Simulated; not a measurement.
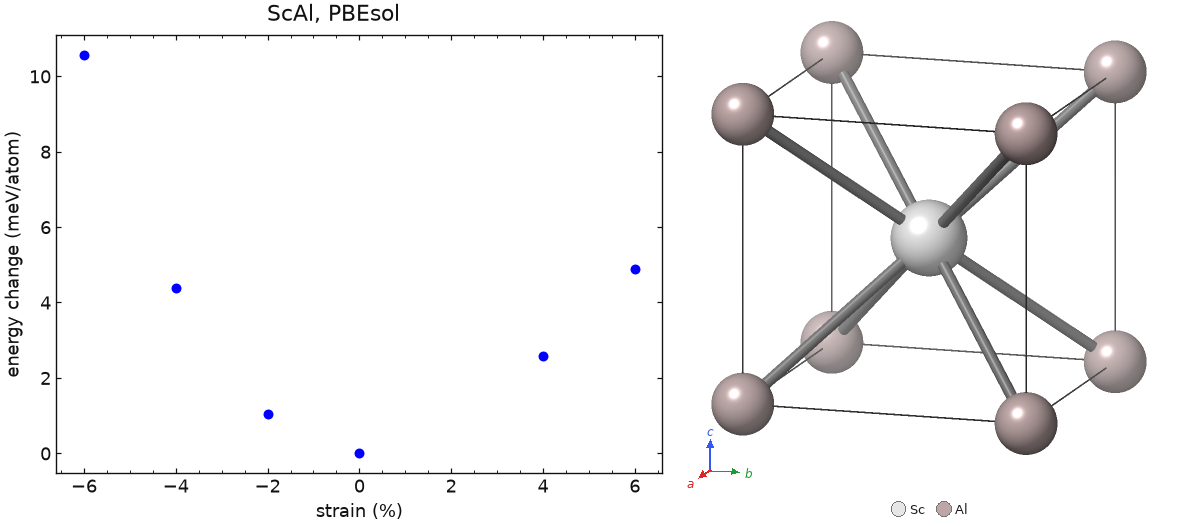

Plotted: energy change against strain for ScAl, space group Pm-3m (No. 221). The cell is drawn beside the plot.

Structure:
```
CELL_PARAMETERS angstrom
3.34440 0.00000 0.00000
0.00000 3.34440 0.00000
0.00000 0.00000 3.34440
ATOMIC_POSITIONS crystal
Sc 0.50000 0.50000 0.50000
Al 0.00000 0.00000 0.00000
```

Method: energy, stress and cell of a relaxed crystal along a series of strains, atoms and what the cell freedom names relaxed within the symmetry; plane waves with PAW datasets, Γ-centred k mesh; energies extrapolated to zero smearing. Level: PBEsol, no spin polarisation.

- wave cutoff: 420 eV
- k mesh: 16×16×16
- occupations: Gaussian
- smearing width: 0.1 eV
- strain kind: uniaxial along c
- cell freedom: lengths a and b free, angles held

The point at strain 2 % is left out of the plot. What does the calculation give there?

```json
{"strain (%)": "2", "energy change (meV/atom)": "0.81"}
```

Timing: 7 timed runs behind this (inputs of 2 atoms) needed 3 to 55 s of wall time each (median 40 s), on one thread of Arm Neoverse V2 or Intel Xeon Platinum 8375C (Ice Lake). The hosts were shared, so the times are rough. The program was a development build.
